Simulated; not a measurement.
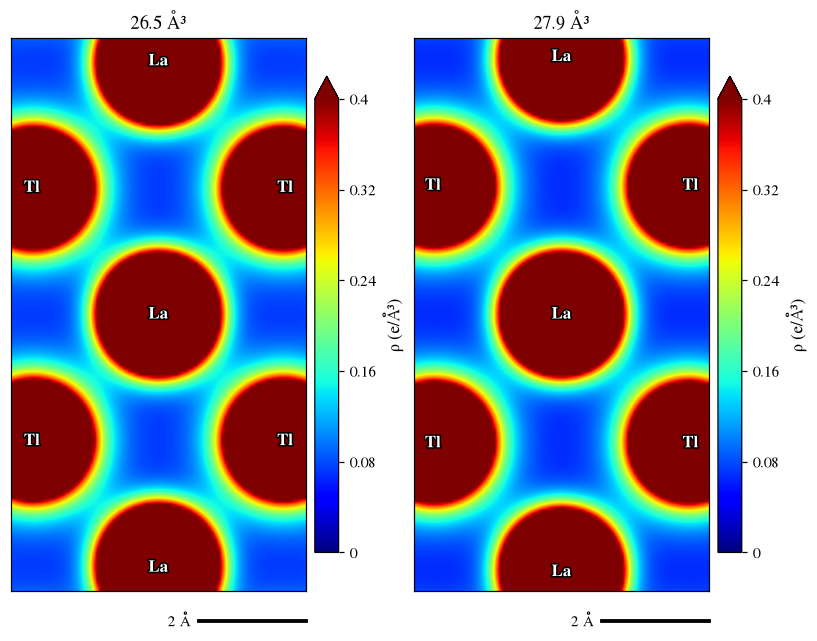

LaTl$_{3}$. The valence pseudo-density of cells scaled evenly to different volumes (given per atom above each panel), on the (010) plane of each (indices in the axes of the cell below), at one length scale and on one colour scale.

Theory: DFT, PBEsol, PAW with the program's default frozen-core files, scalar-relativistic.

In a PAW calculation such maps are meaningful between the atoms, not at the nuclei.

The largest cell:

```
CELL_PARAMETERS angstrom
4.81494 0.00000 0.00000
0.00000 4.81494 0.00000
0.00000 0.00000 4.81494
ATOMIC_POSITIONS crystal
La 0.00000 0.00000 0.00000
Tl 0.00000 0.50000 0.50000
Tl 0.50000 0.00000 0.50000
Tl 0.50000 0.50000 0.00000
```

| volume (Å³/atom) | La–Tl contact in the plane (Å) | ρ at its midpoint (e/Å³) | pressure (GPa) | 
| --- | --- | --- | --- |
| 26.53 | 3.348 | 0.147 | 2.2 | 
| 27.08 | 3.371 | ? | ? | 
| 27.91 | 3.405 | 0.134 | −0.7 | 

**Estimate the missing row, and compare with the calculation.**

Over the known rows ln ρ falls by 1.62 per Å of La–Tl distance (the line through the two), which gives 0.142 e/Å³ at 3.371 Å; the calculation gives 0.141 e/Å³. For the pressure, a straight line in volume between the neighbouring rows gives 1.0 GPa; the calculation gives 1.0.

Timing: 3 timed runs behind this (inputs of 4 atoms) needed 9 to 11 s of wall time each, on one thread of Arm Neoverse V1 or Arm Neoverse V2. Launch command: `dft run input.yaml --threads 1 --pin off --max-ram 4096MiB --backend cpu --events-out ev --progress --plain --runs-dir out`. The hosts were shared with other jobs. The program was a development build.
